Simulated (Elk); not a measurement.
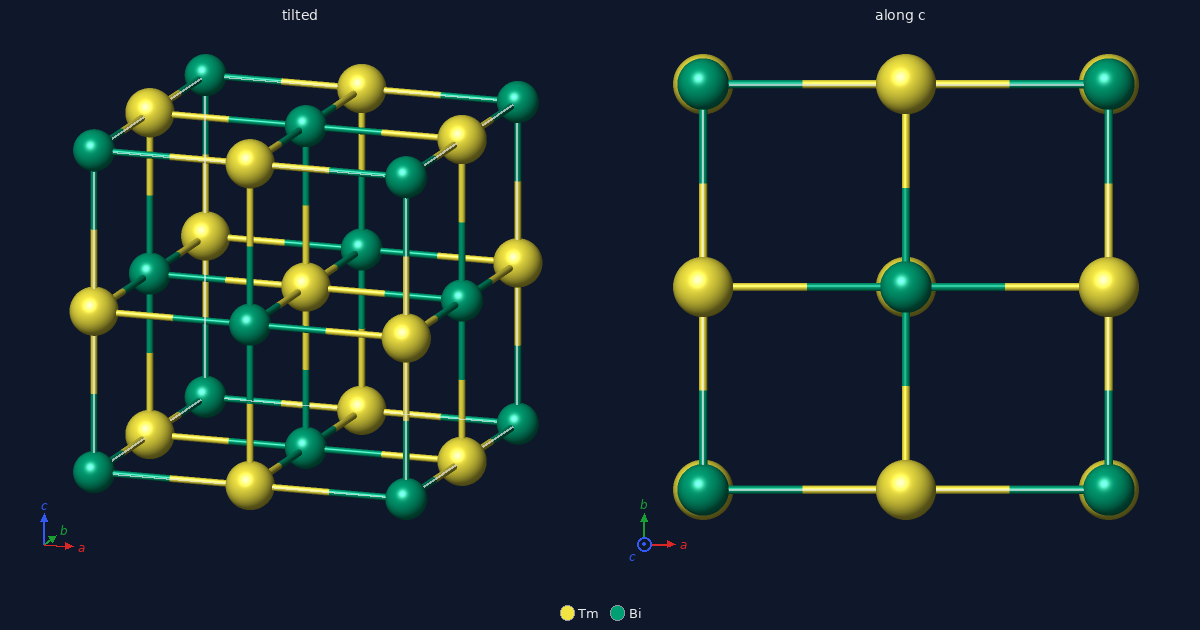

The crystal in a ball-and-stick representation, seen slightly off an axis and along the c axis. Thin lines show the conventional unit cell, with boundary atoms drawn in all their periodic places.

Explain the picture.

- Chemical formula TmBi.
- Space group: Fm-3m (No. 225). Lattice: face-centred cubic.
- Among the common structure types it is rock salt (NaCl type).
- The cell has 8 atoms, namely 4 Tm, 4 Bi.
- The Tm atoms are each bonded to six Bi in an octahedral arrangement. Each Bi atom is coordinated by six Tm in an octahedral arrangement.
- The bonds build a three-dimensional framework.

The initial geometry was a structure listed in the Materials Project. Earlier steps of the study may have refined or changed the cell and positions. Elk was used for an electronic-structure calculation on it.

Timing: the Elk run behind this (2 atoms in its input) needed 4.7 min (wall time) on one thread (processor not recorded).
